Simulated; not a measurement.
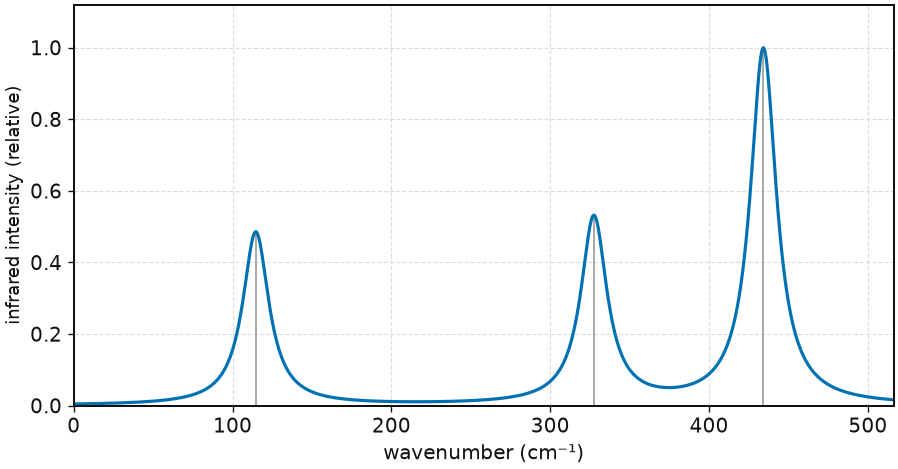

The picture above shows the infrared spectrum of the zone-centre phonons. Lines are broadened by Lorentzians of 20 cm⁻¹ full width; the spectrum is scaled to its strongest line. These are zero-field (TO) frequencies; inactive modes don't show.

Calculation: perturbation theory at the zone centre of a relaxed insulator, optical modes (intensities summed over a level), dielectric tensors and Born charges, a negative frequency is imaginary, spin-unpolarised plane waves. Level: PBEsol.

Question: For which of these solids was it computed?
A. BaBrF, P4/nmm (No. 129), 24.5 Å³/atom
B. HfSiO₄, I4_1/amd (No. 141), 10.8 Å³/atom
C. ZrO₂, P4_2/nmc (No. 137), 11.1 Å³/atom

Answer: C, ZrO₂: strongest line at 434.2, highest clear line at 434.2 cm⁻¹. The others give: BaBrF, strongest line at 195.9, highest clear line at 262.8 cm⁻¹; HfSiO₄, strongest line at 857.8, highest clear line at 970.2 cm⁻¹.

Cost: 3 timed runs behind this (PBEsol phonon) took 45 s to 9 min of wall time each, on 4 threads of Arm Neoverse V1. The hosts were shared with other jobs. The program was a development build.
